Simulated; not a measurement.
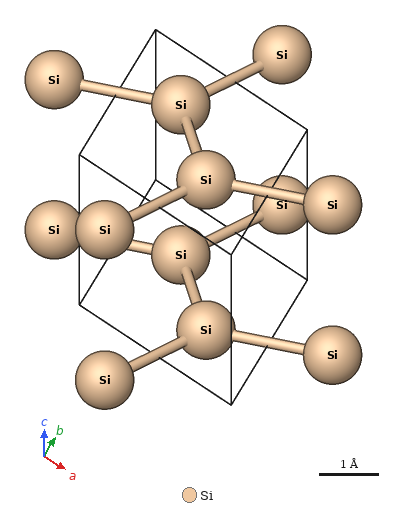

This is the input geometry for a relaxation of crystalline Si (a generated structure, set up in P6/mmm). Style: ball-and-stick. Shown: the cell of the calculation, from a free direction.

Case: C → Si on all its sites, cell and atoms relaxed.

Level of theory: DFT PBE+D3(BJ), scalar-relativistic, plane waves, PAW.

The input:
```yaml
crystal:
  lattice:
    - [3.9591553706, 0.0, 0.0]
    - [-1.9795776853, 3.4287291285, 0.0]
    - [0.0, 0.0, 3.1232425778]
  atoms:
    - { symbol: Si, position: [0.3333333333, 0.6666666667, 0.0] }
    - { symbol: Si, position: [0.6666666667, 0.3333333333, 0.0] }
basis:
  ecutwfc: 420
kpoints:
  mp_grid: { grid: [12, 12, 14] }
hamiltonian:
  xc: pbe
  dispersion: d3bj
scf:
  occupations: { method: gaussian, width: 0.1 }
output:
  forces: true
  stress: true
  eigenvalues: true
relax:
  adjacent_minimum: "off"
  f_tol: 0.01
  max_steps: 60
  cell: { stress_tol: 0.1 }
```

Launched with:
```bash
dft run input.yaml --threads 1 --pin off --max-ram 2560MiB --backend cpu --events-out ev --progress --plain --runs-dir out
```

> Predict the outcome.

The atoms keep their places relative to the cell (all moves are under 0.005 Å). Cell: a = b 3.959 → 4.084 Å (+3.2 %), c 3.123 → 2.617 Å (−16.2 %). Volume −10.8 %. Near-neighbour distances that change, for instance: Si1–Si1 3.123 → 2.617 Å, Si1–Si2 2.286 → 2.358 Å. The space group stays P6/mmm (No. 191). The energy falls by 82.8 meV per atom in 7 accepted moves (9 points after the start). All forces vanish by symmetry, so only the cell relaxes. The pressure goes from 0.27 to 0.01 GPa. The line search rejected the trial step at point 4 of the run, counted from 0. At 1 point the geometry stayed and the basis and grid were re-selected for the new cell (energy shift of less than 0.05 meV per atom at most each time).

The end point in the same view:

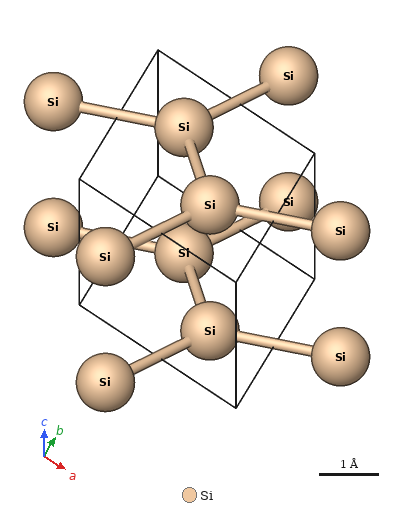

Time and hardware: the PBE+D3(BJ) cell relaxation behind this (2 atoms in its input) took 32 s (wall time) on one thread of Arm Neoverse V2, with a peak memory of 0.34 GiB. The host was shared with other jobs. The program was a development build.
